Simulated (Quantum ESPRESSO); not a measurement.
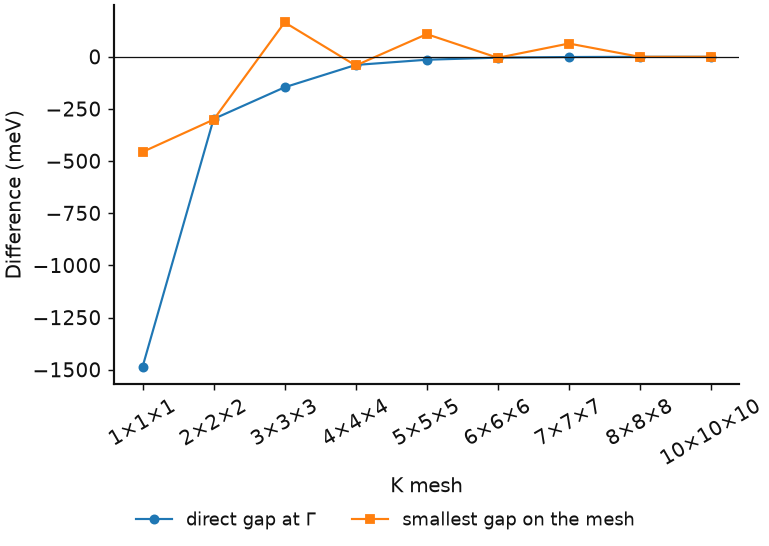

Gaps of WO3, space group Pm-3m, 4 atoms in the cell (cubic a = 3.806 Å) as the k mesh is raised, all else fixed. The plot shows differences from the last run, and for the smallest gap from the finest mesh that holds both band edges. The cell is at 5 GPa in PBE. Method: PBE, GBRV 1.5 PBE, no spin polarisation, no spin-orbit coupling, 612 eV cutoff, Fermi-Dirac smearing of 0.1 eV (Quantum ESPRESSO 7.5).

> Which k mesh is enough for 10 meV?

The direct gap at Γ starts −1486 meV from the last run and stays within 10 meV of it from 6×6×6 on. The smallest gap needs the band edges (R and Γ) on the mesh. The meshes that have them give 0.366 eV (2×2×2), 0.626 eV (4×4×4), 0.663 eV (6×6×6), 0.667 eV (8×8×8) and 0.667 eV (10×10×10), the last being the best value; the others give 0.211 eV (1×1×1), 0.833 eV (3×3×3), 0.776 eV (5×5×5) and 0.731 eV (7×7×7).

| k mesh | direct gap at Γ (eV) | smallest gap on the mesh (eV) |
| --- | --- | --- |
| 1×1×1 | 0.211 | 0.211 |
| 2×2×2 | 1.399 | 0.366 |
| 3×3×3 | 1.551 | 0.833 |
| 4×4×4 | 1.658 | 0.626 |
| 5×5×5 | 1.683 | 0.776 |
| 6×6×6 | 1.693 | 0.663 |
| 7×7×7 | 1.696 | 0.731 |
| 8×8×8 | 1.697 | 0.667 |
| 10×10×10 | 1.697 | 0.667 |

Spin-orbit coupling is left out, which matters for W. LDA, GGA and most meta-GGA functionals understate gaps. The usual form of WO3 is monoclinic.

Cost: 9 timed runs behind this (PBE single point; inputs of 4 atoms) took 16 to 51 s of wall time each (median 23 s), on one thread of Arm Neoverse V1. Launch command: `OMP_NUM_THREADS=1 pw.x -in pw.in > pw.out`. The hosts were shared, so the times are rough.
